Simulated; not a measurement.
System: La2O3.

Input

```
crystal:
  lattice:
    - [6.3545913321, -0.1852363373, 0.0]
    - [-3.3377150399, 5.595855693, 0.0]
    - [0.0, 0.0, 3.2787090863]
  atoms:
    - { symbol: La, position: [0.3397413085, 0.6670757841, 0.5000590277] }
    - { symbol: La, position: [0.6602586915, 0.3329242159, 0.4999409723] }
    - { symbol: O, position: [0.5, 0.5, 0.0] }
    - { symbol: O, position: [0.5, 0.0, 0.0] }
    - { symbol: O, position: [0.0, 0.5, 0.0] }
kpoints:
  mp_grid: { grid: [6, 6, 4] }
  band_path:
    path:
      - [0.0, 0.0, 0.0]
      - [0.5, 0.0, 0.0]
      - [0.3333333333, 0.3333333333, 0.0]
      - [0.0, 0.0, 0.5]
      - [0.5, 0.0, 0.5]
      - [0.3333333333, 0.3333333333, 0.5]
    npoints: 1
hamiltonian:
  xc: hse06
scf:
  occupations: { method: fixed }
  n_extra_bands: 5
output:
  forces: true
  stress: true
  eigenvalues: true
  write_density: true
  write_potential: true
  elf: true
  volumetric_format: npy
```

Run with:

```sh
dft run input.yaml --threads 4 --pin off --max-ram 4608MiB --backend cpu --events-out ev --progress --plain --runs-dir out
```

Below, planes, directions and counts refer to the conventional cell (a = 6.19 Å, b = 3.28 Å, c = 6.36 Å, α = 90.00°, β = 117.47°, γ = 90.00°).

Space group P2/m (the run itself found P-1); started from the measured structure prototype, which need not be the ambient phase; changed on purpose from its base cell (shear xy strain -5.8%).

These are results of DFT, HSE06, plane waves, PAW, not measurements.

What will maps of the valence pseudo-density and electron localisation function show?

Answer. La–O (2.45 Å): ρ at the midpoint is about 0.43 e/Å³; the ELF is about 0.20 at the midpoint: a largely ionic contact.

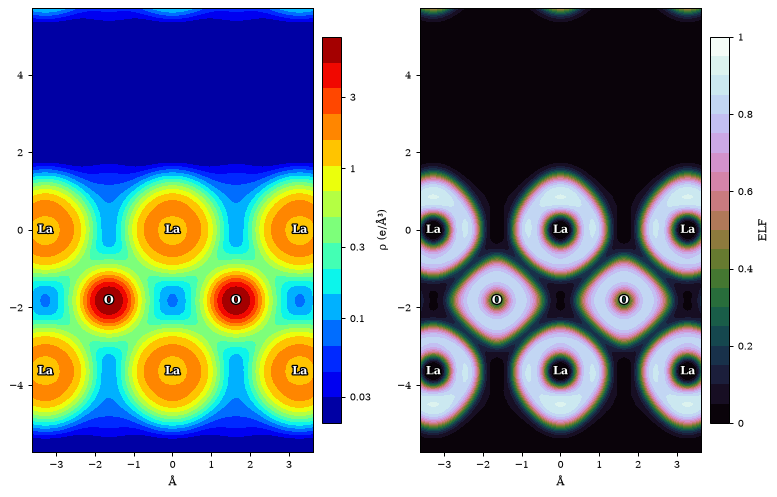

Computed valence pseudo-density and electron localisation function on the (101) plane of the conventional cell, in this order. 

Core electrons are frozen (PAW), and the valence fields are smoothed inside the atomic spheres.

Run time: the HSE06 single point behind this (5 atoms in its input) took 7.3 min on 4 threads of Intel Xeon Platinum 8259CL (Skylake/Cascade Lake), with a peak memory of 4 GiB. The host was shared, so the time is rough. The program was a development build.
